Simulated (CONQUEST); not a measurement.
## Run report: Ca, density-of-states run

Ca (Fm-3m, 2 atoms in the cell), computed with Kohn-Sham DFT of a periodic cell, PBEsol, PseudoDojo NC PBEsol, no spin polarisation (CONQUEST 1.3).

The structure derives from an entry of the Crystallography Open Database.

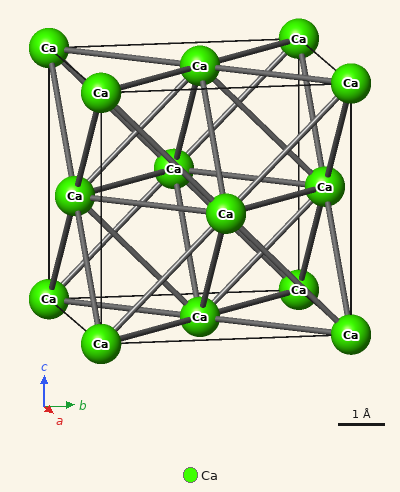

Figure 1. The structure (ball-and-stick view of the cell 2 times as large as that of the calculation, set on its symmetry axes, seen slightly off an axis).

### Input file
```
IO.Title Ca
IO.Coordinates coords.dat
IO.FractionalAtomicCoords F
IO.Iprint 2
IO.Iprint_init 1
General.NumberOfSpecies 1
General.PseudopotentialType hamann
AtomMove.TypeOfRun static
AtomMove.FullStress T
Grid.GridCutoff 100
DM.SolutionMethod diagon
Diag.MPMesh T
Diag.GammaCentred T
Diag.MPMeshX 4
Diag.MPMeshY 4
Diag.MPMeshZ 3
Diag.kT 0.00734986
minE.SCTolerance 1e-6
Diag.SmearingType 1
Diag.MPOrder 2
SC.MaxIters 100
IO.AtomChargeOutput T
IO.writeDOS T
IO.write_proj_DOS T
%block ChemicalSpeciesLabel
1 40.080 Ca
%endblock
```

Machine: 1 thread of Intel Xeon (Granite Rapids), 16 GiB of memory available, shared host.

Command:
```bash
Conquest, then PostProcessCQ with the Process lines added to Conquest_input
```

### The program's output
```
Simulation cell dimensions:     7.4674 a0 x     7.4674 a0 x    10.5605 a0

      Atomic coordinates (a0)
         Atom         X         Y         Z  Species
            1    0.0000    0.0000    0.0000        1
            2    3.7337    3.7337    5.2803        1

         Monkhorst-Pack mesh:   4 x   4 x   3 gamma-centred
        This calculation includes non-local pseudopotentials,
         with a maximum core radius of      9.72104605

    Job title: Ca
    Job to be run: static calculation

    Ground state search:
      Support functions represented with PAO basis
      1:1 PAO to SF mapping
      Non-spin-polarised electrons
      Solving for the K matrix using diagonalisation
      Using order  2 Methfessel-Paxton smearing

    Integration grid size:     36 x   36 x   48

    Integration grid spacing:  0.207 a0 x 0.207 a0 x 0.220 a0

    Number of species:  1
    --------------------------------------------------------
    |   #  mass (au)  Charge (e)  SF Rad (a0)  NSF  Label  |
    --------------------------------------------------------
    |   1     40.080      10.000       10.121   14  Ca     |
    --------------------------------------------------------
          SCF tolerance:                 0.00000100
          SCF iterations:               100

    LibXC version:  6. 2. 2
    Using the GGA functional Perdew, Burke & Ernzerhof SOL
    Using the GGA functional Perdew, Burke & Ernzerhof SOL

           radial cut-off to be used is taken to be max PAO cut-off radius for this species:    9.721046

           greatest ang. mom. for making density from PAOs:  2
    Minimum blocs/proc is      972. Maximum blocs/proc is      972
    set_atom_dens: In set_atomic_density, electrons :      20.000000000000
 matrix_size & matrix_size_padH =           28          28

    Screened ion int: energy:     -56.624532693697 Ha

    new_SC_potl: Starting.  Tolerance:  0.10000E-05

    PulayMixSC: Starting Pulay mixing, A_up =  0.500 A_dn =  0.500
    PulayMixSC: Spin non-polarised calculation.
          Proc:     0 findFermi_fixspin: Warning! Diag.NElecLess >= total number of electrons for spin channel  1 setting it equal to number of electrons, but this is slow and you may want to change it to something smaller.
          Harris-Foulkes Energy            :       -77.272176598848503 Ha
          GroundState Energy (kT --> 0)    :       -77.272330170890314 Ha
          Free Energy (E-TS)               :       -77.272381361570908 Ha
          DFT Total Energy                 :       -77.272254107786665 Ha
          Total number of electrons        :        19.999999999999577
    PulayMixSC: Pulay iteration     1 residual:              0.95361E-03
          Proc:     0 findFermi_fixspin: Warning! Diag.NElecLess >= total number of electrons for spin channel  1 setting it equal to number of electrons, but this is slow and you may want to change it to something smaller.
          Harris-Foulkes Energy            :       -77.272243923933715 Ha
          GroundState Energy (kT --> 0)    :       -77.272412266090342 Ha
          Free Energy (E-TS)               :       -77.272468380142541 Ha
          DFT Total Energy                 :       -77.272286579113540 Ha
          Total number of electrons        :        20.000055880372461
    PulayMixSC: Pulay iteration     2 residual:              0.45855E-03
          Proc:     0 findFermi_fixspin: Warning! Diag.NElecLess >= total number of electrons for spin channel  1 setting it equal to number of electrons, but this is slow and you may want to change it to something smaller.
          Harris-Foulkes Energy            :       -77.272276706805101 Ha
          GroundState Energy (kT --> 0)    :       -77.272456678030693 Ha
          Free Energy (E-TS)               :       -77.272516668439224 Ha
          DFT Total Energy                 :       -77.272275179378113 Ha
          Total number of electrons        :        20.000108051238115
    PulayMixSC: Pulay iteration     3 residual:              0.39590E-04
          Proc:     0 findFermi_fixspin: Warning! Diag.NElecLess >= total number of electrons for spin channel  1 setting it equal to number of electrons, but this is slow and you may want to change it to something smaller.
          Harris-Foulkes Energy            :       -77.272277706965909 Ha
          GroundState Energy (kT --> 0)    :       -77.272456403664663 Ha
          Free Energy (E-TS)               :       -77.272515969230909 Ha
          DFT Total Energy                 :       -77.272277707267421 Ha
          Total number of electrons        :        20.000109846048897
    PulayMixSC: Pulay iteration     4 residual:              0.23031E-05
          Proc:     0 findFermi_fixspin: Warning! Diag.NElecLess >= total number of electrons for spin channel  1 setting it equal to number of electrons, but this is slow and you may want to change it to something smaller.
          Harris-Foulkes Energy            :       -77.272277403441265 Ha
          GroundState Energy (kT --> 0)    :       -77.272456267753114 Ha
          Free Energy (E-TS)               :       -77.272515889190402 Ha
          DFT Total Energy                 :       -77.272277403148777 Ha
          Total number of electrons        :        20.000110655977004
    PulayMixSC: Pulay iteration     5 residual:              0.72995E-06
    PulayMixSC: Reached SCF tolerance of  0.72995E-06 after      5 iterations
      | Number of electrons      =        20.000111
      |* band energy as 2Tr[K.H] =       -19.971602159653223 Ha
      |  screened ion-ion energy =       -56.624532693696750 Ha
      |  Ha correction           =         0.064566506934015 Ha
      |  XC correction           =        -0.740707979201829 Ha
      | GS Energy with kT -> 0   =       -77.272456267753114 Ha
      | Free Energy as E-TS      =       -77.272515889190402 Ha
      |* Harris-Foulkes energy   =       -77.272277403441265 Ha
      |* DFT total energy        =       -77.272277403148777 Ha
      |  estimated accuracy      =        -0.000000000292488 Ha
          Proc:     0 findFermi_fixspin: Warning! Diag.NElecLess >= total number of electrons for spin channel  1 setting it equal to number of electrons, but this is slow and you may want to change it to something smaller.
    get_E_and_F: Change in energy during last step of electronic optimisation:  0.30352E-06

    BIBLIOGRAPHY: Please consider citing the following references in the conquest.bib file

    CONQUEST:         Bowler2002pt, Miyazaki2004, Nakata2020
    Basis:            Bowler2019
    DM:               Bowler:2006xr
    Pseudopotentials: Hamann2013, Bowler2019
    XC references from LibXC:
```

### File coords.dat
```
    7.4674333183     0.0000000000     0.0000000000
    0.0000000000     7.4674333183     0.0000000000
    0.0000000000     0.0000000000    10.5605454749
2
  0.0000000000   0.0000000000   0.0000000000 1 T T T
  3.7337166592   3.7337166592   5.2802727374 1 T T T
```

### File PostProcessCQ.log
```
CONQUEST charge density conversion and STM image simulation

D. R. Bowler (UCL) and A. Nakata (NIMS)

  Creating projected density of states (pDOS); also generating DOS

  Calculating density of states (DOS)
    Reading k-points from eigenvalues file, not setting from input file
    Fermi level:     -0.16862 Ha   (=    -4.588 eV)
  Reading bands between   -0.100E+13Ha and    0.100E+13Ha
  Bands     1 to    28 were written out by CONQUEST
  DOS lower limit set by user:     -0.96860 Ha
  DOS upper limit set by user:      0.33140 Ha
  Sigma set by user:     0.003000 Ha
  Dividing DOS into   501 bins of width     0.002648 Ha
 iDOS_low is    7.9999999975999749
  DOS between      -0.981 Ha and Ef integrates to        4.000 electrons
  DOS between      -0.981 Ha and       0.343 Ha integrates to       35.708 electrons

  Calculating projected density of states (DOS)
    Resolving in l
    Producing pDOS for all atoms in cell
  Opening block file: hilbert_make_blk.dat
  Original run on        1 processors
  Results of integrating pDOS between      -0.981 and       0.343 Ha (electrons per atom).
       Atom       Total        l=0        l=1        l=2
          1       2.000      0.703      0.793      0.504
          2       2.000      0.703      0.793      0.504
  Integrated pDOS:       4.000 electrons
```

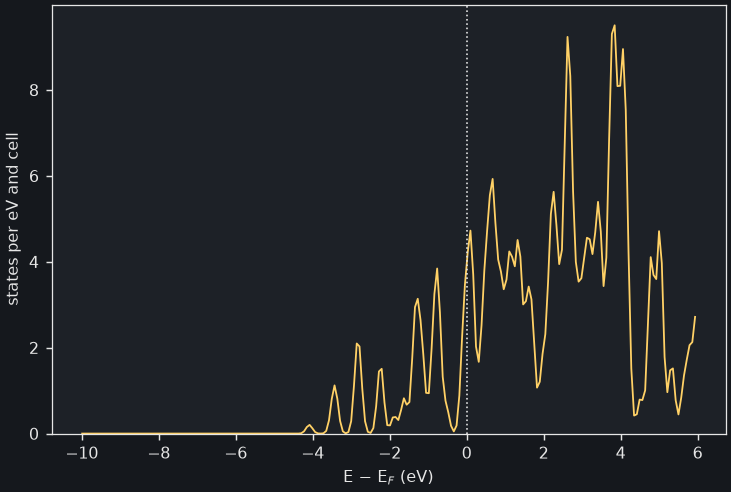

Figure 2. Density of states from the levels on the mesh of the run, whose fine structure reflects that mesh, with energies from the Fermi level of the run. At the top of the window the curve may fall because the computed bands end.

### Results in brief

| quantity | value |
| --- | --- |
| outcome | converged |
| space group (tolerance 0.01 Å) | Fm-3m (225) |
| electrons treated | 20 |
| free energy | −2102.6923 eV |
| Fermi energy of the self-consistent step | −4.588 eV |
| gap on the k-point mesh | none (metallic) |
| wall time | 8 s |
| peak memory | 0.4 GiB |
